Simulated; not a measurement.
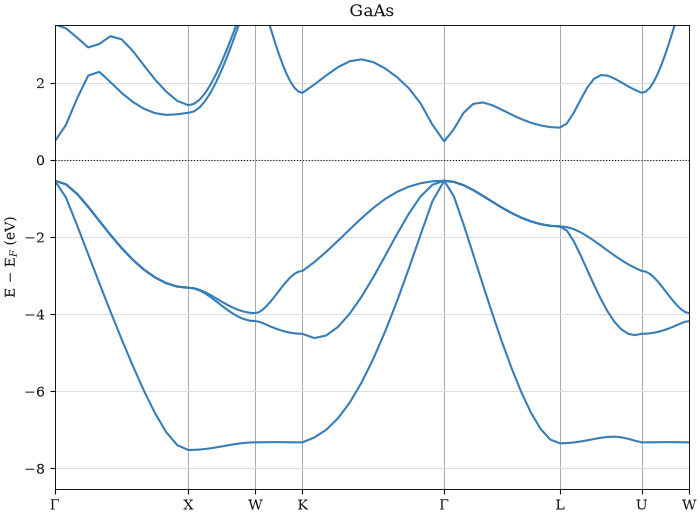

Band structure. Energies are counted from the Fermi level. The path runs straight from each named point to the next.

Question: What lattice type does the k path imply?

Answer: A face-centred cubic lattice: the path Γ–X–W–K–Γ–L–U–W runs through the special points of its Brillouin zone.

System: zincblende GaAs, space group F-43m (No. 216), 2 atoms in the primitive cell; cubic a = 5.654 Å.

r2SCAN, all-electron LAPW, no spin polarisation, no spin-orbit coupling, 8×8×8 k mesh, Fermi-Dirac smearing of 0.05 eV.

Question: Read off the fundamental gap and say whether it is direct.

Answer: The bands leave a gap. The gap along this path is 1.02 eV and direct: both edges lie at Γ.

Question: What are the direct gaps at U, Γ and X?

Answer: The direct gaps are 4.62 eV at U, 1.02 eV at Γ and 4.54 eV at X.

Question: How many bands meet at the valence-band top?

Answer: Three bands meet at the valence-band top at Γ: it is triply degenerate (spin aside).

Spin-orbit coupling is left out, which matters for As. LDA, GGA and most meta-GGA functionals understate gaps.

A run of the r2SCAN band structure behind this (2 atoms in its input) took 65 s (wall time) on one thread of Intel Xeon at 2.5 GHz (Skylake/Cascade Lake), with a peak memory of 0.37 GiB. The host was shared with other jobs. The program was a development build.
